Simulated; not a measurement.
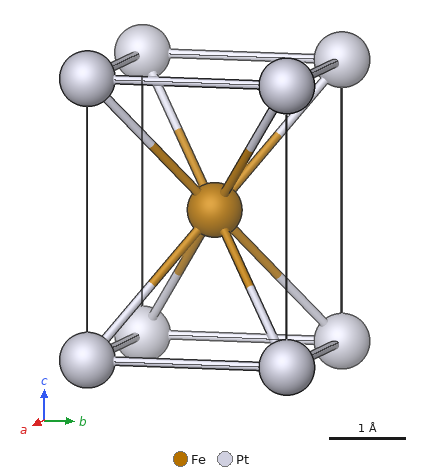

The figure gives a ball-and-stick picture of the atoms, viewed slightly off an axis. Thin lines show the conventional unit cell, with boundary atoms drawn in all their periodic places.

FePt, CuAu (L1₀) type, space group P4/mmm (No. 123), a = 2.734 Å, b = 2.734 Å, c = 3.753 Å, α = 90.00°, β = 90.00°, γ = 90.00°. Its origin is a structure as deposited in the Crystallography Open Database. Earlier steps of the study, as a rule a relaxation of our own, may have changed the cell and positions, so they can lie some per cent off the listed ones. It went into a calculation with the program.

This one geometry was computed with an electronic-structure code (DFT, plane waves, PAW) at four levels of theory: PBEsol, PBE with spin-orbit coupling, LDA and r2SCAN.

### Which level gives the highest pressure at this volume, and what does that say about its equilibrium volume?

Highest: PBE with spin-orbit coupling (-0.7 GPa), which points to the largest equilibrium volume. Lowest, with the smallest volume: LDA (-15.7 GPa). Levels within 0.5 GPa of each other can't be told apart.

### How does the band gap change with the level of theory?

All levels give a metal.

### Collect the results in a table.

| level | cutoff (eV) | k-mesh of the run's cell | gap (eV) | pressure (GPa) | absolute moment (μB/atom) |
| --- | --- | --- | --- | --- | --- |
| PBEsol | 420 | 12×12×10 | metal | -9.2 | 1.73 |
| PBE with spin-orbit coupling | 420 | 12×12×10 | metal | -0.7 | 1.73 |
| LDA | 420 | 12×12×10 | metal | -15.7 | 1.67 |
| r2SCAN | 500 | 12×12×10 | metal | -1.8 | 1.94 |

Gaps are taken on the k-mesh or band path of each run.

Wall times with 2 atoms in the input: PBEsol single point, 5.4 s; LDA single point, 5.5 s; r2SCAN single point, 16 s; PBE single point with spin-orbit coupling, 46 s. They ran on 4 threads of Arm Neoverse V1. Launch command: `dft run input.yaml --threads 4 --pin off --max-ram 7168MiB --backend cpu --events-out ev --progress --plain --runs-dir out`. Each time covers all that its run computed. The hosts were shared, so the times are rough. The program was a development build.
